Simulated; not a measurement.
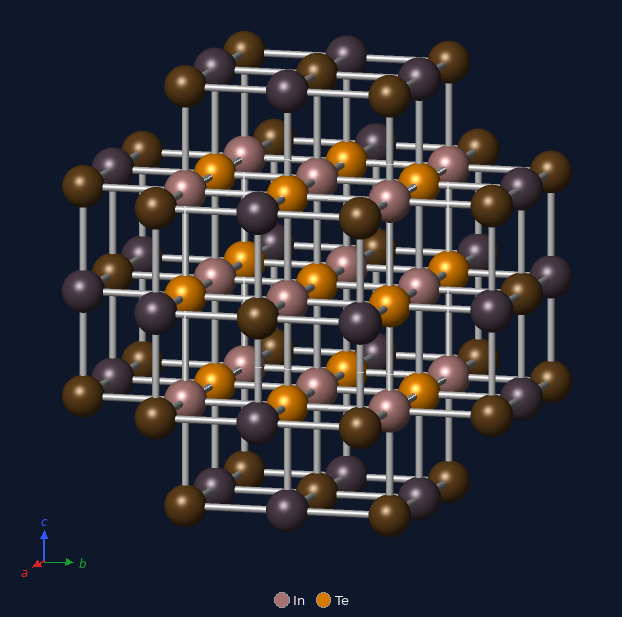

We look at a ball-and-stick model of the crystal slightly off an axis. The conventional unit cell is drawn as a box. Bonds that leave the box are completed with the atoms at their other ends, in fainter colours.

Question: Which compound is drawn?

Answer: InTe. The cell holds 4 In, 4 Te, counting shared atoms by their share.

Question: What are the crystal system and the lattice centring?

Answer: Face-centred cubic.

Question: Name the space group.

Answer: Fm-3m (No. 225), with In on 4a and Te on 4b.

Question: Describe the coordination of In.

Answer: Six Te in an octahedral arrangement.

Question: What is Te bonded to?

Answer: Six In in an octahedral arrangement.

It derives from a structure as deposited in the Crystallography Open Database. Earlier steps of the study may have refined or changed the cell and positions. A calculation with the program used it as input.

At this level of theory the cell isn't at rest (compressed, at 19 GPa), so its distances can differ from those at equilibrium, the more so the softer the solid.

The r2SCAN single point behind this (2 atoms in its input) needed 11 s of wall time on one thread (processor not recorded). The command was `dft run input.yaml --threads 1 --pin off --max-ram 1228MiB --backend cpu --events-out ev --progress --plain --runs-dir out`. The program was a development build.
